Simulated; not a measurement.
# A series of single points on AlGaN$_{2}$

System: AlGaN$_{2}$ (P-4m2, 4 atoms in the cell).
Method: DFT r2SCAN, scalar-relativistic, plane waves, PAW, no spin polarisation.

The 5 runs differ only in the geometry, by a shift of atoms along one path in a fixed cell. The shift s is measured from run 3: N4 moves along the Cartesian direction (0.00, 0.00, 1.00), and N3 with it in fixed proportion. The structure derives from a Materials Project entry.

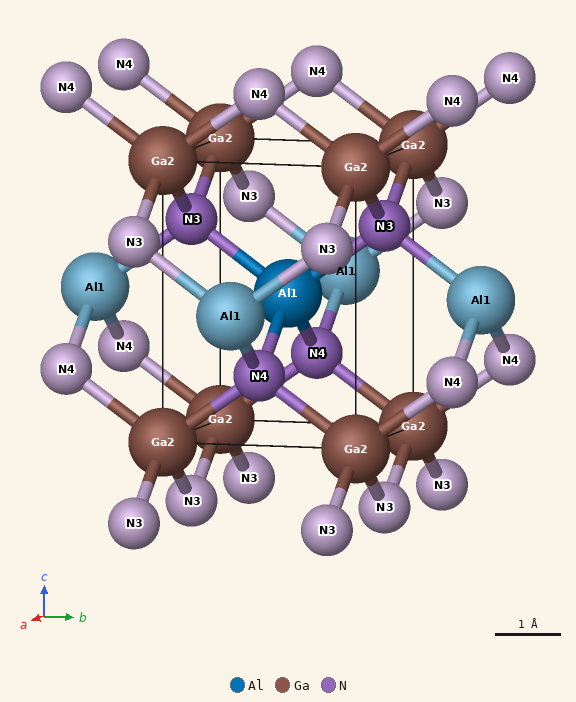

Figure 1. The structure of run 3 (ball-and-stick view of the cell of the calculation, seen slightly off an axis; neighbours outside the cell are drawn fainter; atoms are numbered from 1 in the order of the input). An atom can appear more than once, as a periodic image.

## Input of run 3
```yaml
crystal:
  lattice:
    - [3.1408770487, 0.0, 0.0]
    - [0.0, 3.1408770487, 0.0]
    - [0.0, 0.0, 4.42383794]
  atoms:
    - { symbol: Al, position: [0.5, 0.5, 0.5] }
    - { symbol: Ga, position: [0.0, 0.0, 0.0] }
    - { symbol: "N", position: [0.5, 0.0, 0.7518276938] }
    - { symbol: "N", position: [0.0, 0.5, 0.2481723062] }
basis:
  ecutwfc: 500
kpoints:
  mp_grid: { grid: [8, 8, 6] }
hamiltonian:
  xc: r2scan
scf:
  occupations: { method: gaussian, width: 0.05 }
output:
  forces: true
  stress: true
  eigenvalues: true
```

Command:
```bash
dft run input.yaml --threads 2 --pin off --max-ram 5120MiB --backend cpu --events-out ev --progress --plain --runs-dir out
```

Lattice vectors (Å) and fractional positions of run 3:
```
   3.140877    0.000000    0.000000
   0.000000    3.140877    0.000000
   0.000000    0.000000    4.423838
Al  0.500000  0.500000  0.500000
Ga  0.000000  0.000000  0.000000
N   0.500000  0.000000  0.751828
N   0.000000  0.500000  0.248172
```

Run 2 differs from it as follows:
```diff
-    - { symbol: "N", position: [0.5, 0.0, 0.7518276938] }
-    - { symbol: "N", position: [0.0, 0.5, 0.2481723062] }
+    - { symbol: "N", position: [0.5, 0.0, 0.7586091357] }
+    - { symbol: "N", position: [0.0, 0.5, 0.2413908643] }
```

## Results, with one run withheld

| run | shift s of N4 (Å) | free energy per atom, from the lowest run given (meV) | pressure (GPa) | gap on the mesh (eV) | force along the path (eV/Å) |
| --- | --- | --- | --- | --- | --- |
| 1 | −0.0600 | 80.41 | 2.00 | 3.29 | 6.030 |
| 2 | −0.0300 | ? | ? | ? | ? |
| 3 | 0.0000 | 13.28 | 0.22 | 3.38 | 2.918 |
| 4 | 0.0900 | 0.00 | −0.22 | 3.30 | −1.721 |
| 5 | 0.1200 | 18.60 | 0.21 | 3.24 | −3.237 |

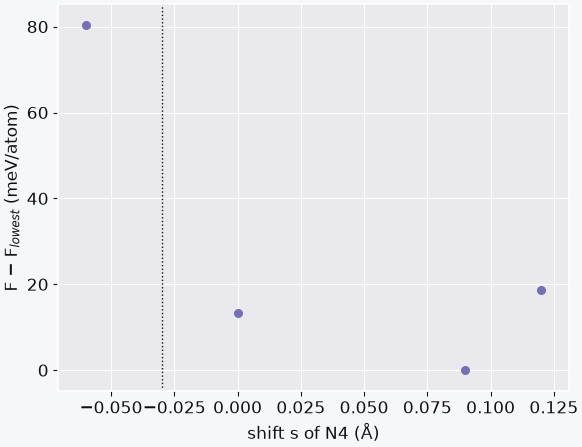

Figure 2. Free energy per atom of the runs given; the dotted line marks run 2.

Estimate the energy of run 2 from the others.

A quadratic polynomial in the coordinate, fitted to the 4 runs given, misses them by at most 0.10 meV per atom. With x = s − 0.0375, it reads F = −4.9651 − 246.11 x + 6454.2 x² (meV per atom). At run 2 it gives 41.05 meV per atom, and the run itself gives 41.01. The slope of the fit gives a force −dF/ds of 4.470 eV/Å along the path (summed over the atoms that move), and the printed forces give 4.476 eV/Å. The fit has its minimum at s = 0.0566 Å. The gap on the mesh lies between 3.24 eV (run 5) and 3.38 eV (run 3); run 2 has 3.36 eV. These are gaps of this functional on this mesh, which can miss the band edges; they aren't the measured gap.

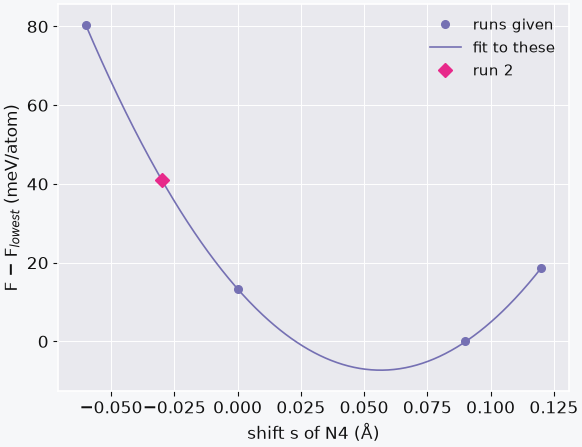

Figure 3. The fit and the withheld run.

## Output, shortened to warnings, some set-up lines, iterations and results (run 2)
```
Basis set: ecut = 500 eV, 1093 PW (Γ), exchange–correlation on 96×96×144 points (64 copies of the dense FFT grid, shifted against one another)
Symmetry: 8 space group operations
k-points: 60 of 384 (time reversal used)
Initial density: superposition of atomic densities (neutral atoms: chi_scale 0, normalization atom), corrected by the library's trained network
[...]
SCF iter   1: F=—  HF=-5104.515659 eV  |F-HF|=—  |Δ(HF+E_count)|=         —  Δρ=1.01e-2  dr2=2.97e-2  dr2_τ=2.49e-1  ethr=1.77e-3  ⟨swp⟩=5.5  Hψ=5159  notcnv=0
SCF iter   2: F=—  HF=-5104.615059 eV  |F-HF|=—  |Δ(HF+E_count)|=   9.94e-2  Δρ=4.50e-3  dr2=4.90e-3  dr2_τ=2.29e-4  ethr=1.14e-4  ⟨swp⟩=2.5  Hψ=2555  notcnv=0
SCF iter   3: F=—  HF=-5104.614836 eV  |F-HF|=—  |Δ(HF+E_count)|=   2.23e-4  Δρ=2.76e-3  dr2=1.20e-3  dr2_τ=5.47e-5  ethr=1.88e-5  ⟨swp⟩=2.0  Hψ=1884  notcnv=0
SCF iter   4: F=—  HF=-5104.614864 eV  |F-HF|=—  |Δ(HF+E_count)|=   2.79e-5  Δρ=4.74e-4  dr2=9.93e-5  dr2_τ=3.91e-5  ethr=4.60e-6  ⟨swp⟩=2.1  Hψ=1705  notcnv=0
SCF iter   5: F=—  HF=-5104.614839 eV  |F-HF|=—  |Δ(HF+E_count)|=   2.50e-5  Δρ=1.35e-4  dr2=7.95e-6  dr2_τ=4.79e-7  ethr=3.82e-7  ⟨swp⟩=2.0  Hψ=1741  notcnv=0
SCF iter   6: F=—  HF=-5104.614837 eV  |F-HF|=—  |Δ(HF+E_count)|=   1.80e-6  Δρ=6.09e-5  dr2=1.68e-6  dr2_τ=1.06e-7  ethr=3.06e-8  ⟨swp⟩=2.1  Hψ=1504  notcnv=0
SCF iter   7: F=—  HF=-5104.614837 eV  |F-HF|=—  |Δ(HF+E_count)|=   1.19e-7  Δρ=3.02e-5  dr2=4.07e-7  dr2_τ=6.44e-9  ethr=6.48e-9  ⟨swp⟩=2.1  Hψ=1394  notcnv=0
SCF iter   8: F=-5104.614837 eV  HF=-5104.614837 eV  |F-HF|=1.13e-8  |Δ(HF+E_count)|=   5.78e-8  Δρ=6.68e-6  dr2=2.06e-8  dr2_τ=2.83e-10  ethr=3.85e-10  ⟨swp⟩=4.0  Hψ=3281  …
SCF 1 converged in 8 iterations: F = -5104.614837 eV  dr2 = 2.06e-8
SCF converged after 8 iterations
Free energy (F): -5104.614837 eV
Harris-Foulkes:  -5104.614837 eV  (|F-HF|=1.13e-8)
Internal energy: -5104.614837 eV  (E = F + TS)
E sigma→0 (E₀):  -5104.614837 eV
Fermi energy:    9.917527 eV
--- Per-component energies (eV) ---
  E_band       = -10.171151
  E_kinetic    = 407.431595
  E_local      = -2533.063979  (includes V_loc(G=0)·N_el)
  E_nonlocal   = 530.491134
  E_hartree    = 1154.270352
  E_xc         = -220.723780
  E_vxc        = -262.990007  (∫ρ·V_xc dr)
  E_paw        = -2739.183861  (= ΣΔE_a)
  E_vpaw       = -474.850371  (= ΣTr[D̂ρ^β])
  E_aug_tail   = -0.000012  (compensation charges beyond the density's cutoff)
  E_vtau       = 14.273259  (kinetic-family band-sum trace: ∫τ·v_τ [+ j·A + Jᵃ·Aᵃ] dr)
  E_ewald      = -1703.063979
  E_core_change = -0.772307  (= ΣΔE_core)
  E_smearing   = -0.000000  (= −TS)
  E_closure    = -0.000000  (closes the sum)
  Σ components = -5104.614837   (vs F -5104.614837, Δ=0.00e0)
--- Forces (eV/Å), atoms counted from 1 ---
  atom   1  Al    -0.00000000     0.00000000     0.00000000
  atom   2  Ga    -0.00000000     0.00000000     0.00000000
  atom   3  N      0.00000000     0.00000000    -2.23791343
  atom   4  N      0.00000000     0.00000000     2.23791343
  max |Σ_I F_I| component: 4.44e-16 eV/Å
--- Stress (GPa, compression-positive) ---
        1.147322       0.000000      -0.000000
        0.000000       1.147322       0.000000
       -0.000000       0.000000       0.584844
  P = ⅓ Tr σ = 0.9598 GPa (9.598 kbar)
```

Time and hardware: 5 timed runs behind this (r2SCAN single point; inputs of 4 atoms) needed 2.5 to 2.6 s of wall time each (median 2.6 s), on 2 threads of Intel Xeon 6975P-C (Granite Rapids). The hosts were shared, and the program was a development build.
